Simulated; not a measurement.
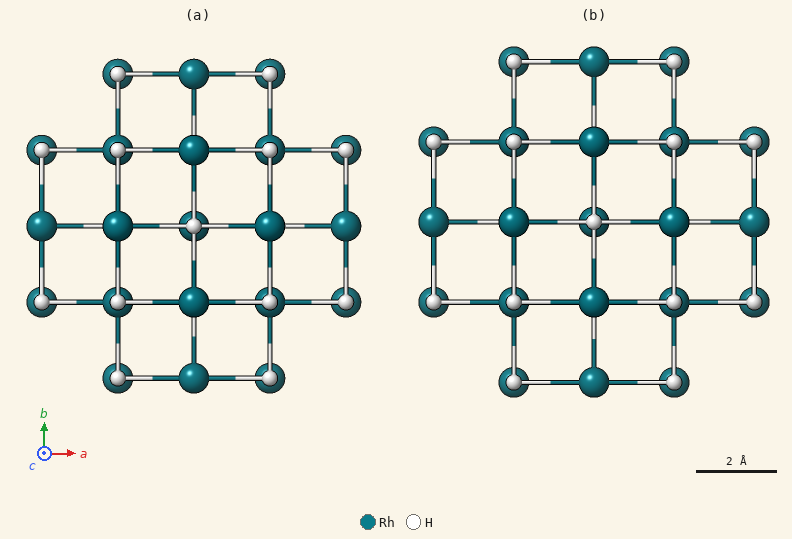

The structure of solid HRh (set up in Fm-3m) (coarse preliminary run) before (left) and after (right) a relaxation, at one scale.

The picture is a ball-and-stick view of the conventional cell (4 times the calculation's cell), seen along the c axis. Lengths and directions refer to the drawn axes.

Case: 1 H put on empty site 1 of 1 host cells, relaxed.

The calculation used DFT PBE, scalar-relativistic, plane waves, PAW.

Input
```yaml
crystal:
  lattice:
    - [0.0, 1.9151902033, 1.9151902033]
    - [1.9151902033, 0.0, 1.9151902033]
    - [1.9151902033, 1.9151902033, 0.0]
  atoms:
    - { symbol: Rh, position: [0.0, 0.0, 0.0] }
    - { symbol: H, position: [0.5, 0.5, 0.5] }
basis:
  ecutwfc: 420
kpoints:
  mp_grid: { grid: [8, 8, 8] }
hamiltonian:
  xc: pbe
scf:
  occupations: { method: gaussian, width: 0.1 }
output:
  forces: true
  stress: true
  eigenvalues: true
relax:
  adjacent_minimum: "off"
  f_tol: 0.0325
  max_steps: 70
  cell: { stress_tol: 0.24 }
```

Launched with:
```bash
dft run input.yaml --threads 2 --pin off --max-ram 5120MiB --backend cpu --events-out ev --progress --plain --runs-dir out
```

### Summarise the run.

Over 4 accepted moves (6 points after the start) the energy falls by 172 meV per atom. All forces vanish by symmetry, so only the cell relaxes. Pressure: 53.35 GPa at the start and 0.01 GPa at the end. The SCF was repeated twice at an unchanged geometry on a basis and grid sized afresh for the cell, which shifted the energy by 2.7 meV per atom at most. No atom moves by more than 0.005 Å relative to the cell. The drawn cell changes as follows: a = b = c 3.830 → 4.038 Å (+5.4 %); the volume changes by +17.2 %. Near-neighbour distances that change, for instance: Rh1–Rh1 2.708 → 2.855 Å, Rh1–H2 1.915 → 2.019 Å. The space group stays Fm-3m (No. 225). Cost: 1.9 s on 2 threads of Arm Neoverse V2, on a shared host, peak memory 0.26 GiB.
